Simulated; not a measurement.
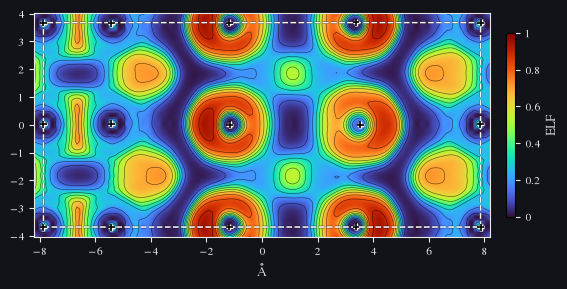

The electron localisation function on a plane through atoms (crosses mark nuclei in the plane).

Theory: DFT PBE+D3(BJ), scalar-relativistic, plane waves, PAW.

Candidates:
A. Te₂Mo (slab), a = 3.50 Å, b = 3.50 Å, c = 74.38 Å, α = 90.00°, β = 90.00°, γ = 120.00°. Computed without spin polarisation.
B. Ga₂SeS, a = 6.37 Å, b = 3.68 Å, c = 15.73 Å, α = 90.00°, β = 90.00°, γ = 90.00°. Space group Pm; a generated structure, not necessarily the stable one.
C. MoN₂, a = 3.02 Å, b = 3.02 Å, c = 10.83 Å, α = 90.00°, β = 90.00°, γ = 120.00°. Space group R3m; computed pressure about 20 GPa in this cell; computed without spin polarisation.

> Which candidate gave the map?

Candidate B: Ga₂SeS on the (110) plane of the conventional cell, which holds Ga, S and Se. Ga–Ga (2.44 Å): the ELF peaks at about 0.75 between the atoms.

Cost: 3 timed runs behind this (PBE+D3(BJ) cell relaxation; inputs of 3 to 16 atoms) took 33 s to 4.3 min of wall time each, on 1 to 8 threads of various AMD EPYC and Intel Xeon processors. The hosts were shared with other jobs. The program was a development build.
